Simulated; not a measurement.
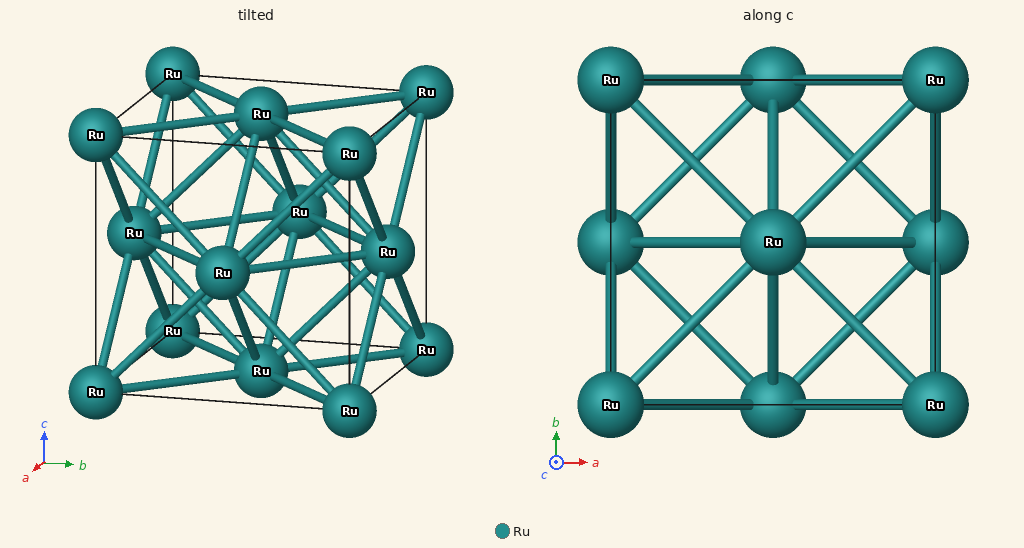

Ball-and-stick model, viewed slightly off an axis and along the c axis. Lines trace the edges of the conventional unit cell.

Lattice: a = 3.83 Å, b = 3.83 Å, c = 3.83 Å, α = 90.00°, β = 90.00°, γ = 90.00°.

A stick is drawn for Ru–Ru up to 3.03 Å (cut-off distances).

### Give the number of atoms in the outlined cell.

4 (ruthenium), counting shared atoms by their share.

### Give the crystal system and centring.

Face-centred cubic.

### Which textbook structure type do you recognise?

Face-centred cubic (Cu type).

### How do the bonded atoms link up through the crystal?

The bonds build a three-dimensional framework.

The structure was taken from a structure as deposited in the Crystallography Open Database. Earlier steps of the study may have refined or changed the cell and positions. An electronic-structure calculation with the program was run on it.

At this level of theory the cell isn't at rest (stretched, at -11 GPa), so its distances can differ from those at equilibrium, the more so the softer the solid.

The r2SCAN single point behind this needed 8.3 s on one thread (processor not recorded). The command was `dft run input.yaml --threads 1 --pin off --max-ram 1228MiB --backend cpu --events-out ev --progress --plain --runs-dir out`. The program was a development build.
